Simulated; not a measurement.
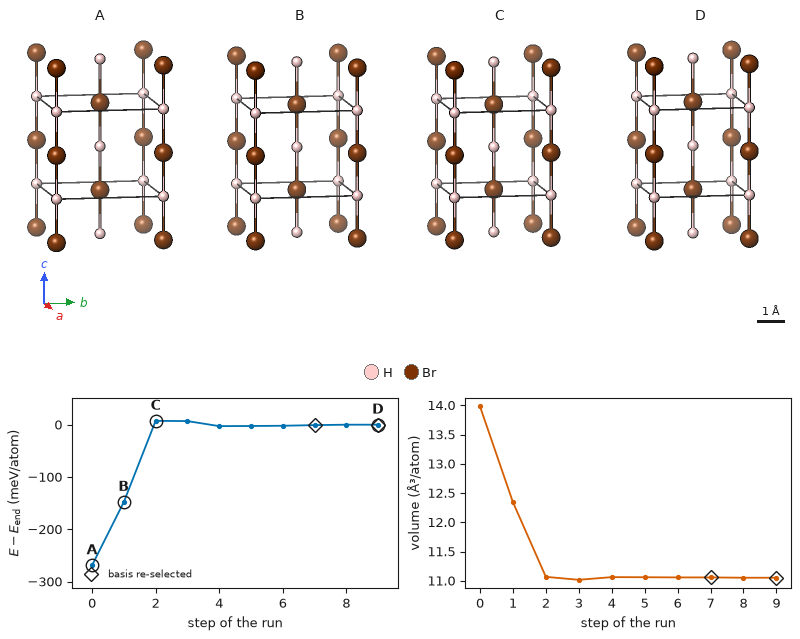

Frames of a relaxation of solid HBr (set up in I4/mmm), marked on the history of the run. The picture is a ball-and-stick view of the conventional cell (2 times the calculation's cell), seen slightly off an axis. Lengths and directions refer to the drawn axes.

Case: relaxed at 25 GPa.

Computed with DFT LDA, scalar-relativistic, plane waves, PAW. Settings: plane-wave cutoff 420 eV; k-point mesh 16 × 16 × 16; occupations fermi dirac; smearing width 0.15 eV; target pressure 25 GPa; no spin polarisation; cell and atoms relaxed; force threshold 0.001 eV/Å; at most 60 steps.

What happens along the run?

Answer. The energy rises by 269 meV per atom in 7 accepted moves (9 points after the start). With the target pressure of 25 GPa, the enthalpy E + pV changes by −188 meV per atom. All forces vanish by symmetry, so only the cell relaxes. Pressure: 8.00 GPa at the start and 25.00 GPa at the end. At 2 points the geometry stayed and the basis and grid were re-selected for the new cell (energy shift of 1.2 meV per atom at most each time). The atoms keep their places relative to the cell (all moves are under 0.005 Å). The volume changes by −20.9 %, with a = b 4.100 → 3.645 Å (−11.1 %), c 3.326 → 3.327 Å (0.0 %). The space group stays I4/mmm (No. 139). Energy changes below include the shifts from bases selected anew. From step 0 to 1: volume −11.7 %, energy +121 meV per atom. From step 1 to 2: volume −10.3 %, energy +155 meV per atom. From step 2 to 9: volume −0.1 %, energy −7.3 meV per atom.

Run time: the LDA cell relaxation behind this (2 atoms in its input) needed 42 s on one thread of Arm Neoverse V2, with a peak memory of 0.37 GiB. Launch command: `dft run input.yaml --threads 1 --pin off --max-ram 3072MiB --backend cpu --events-out ev --progress --plain --runs-dir out`. The host was shared, so the time is rough. The program was a development build.
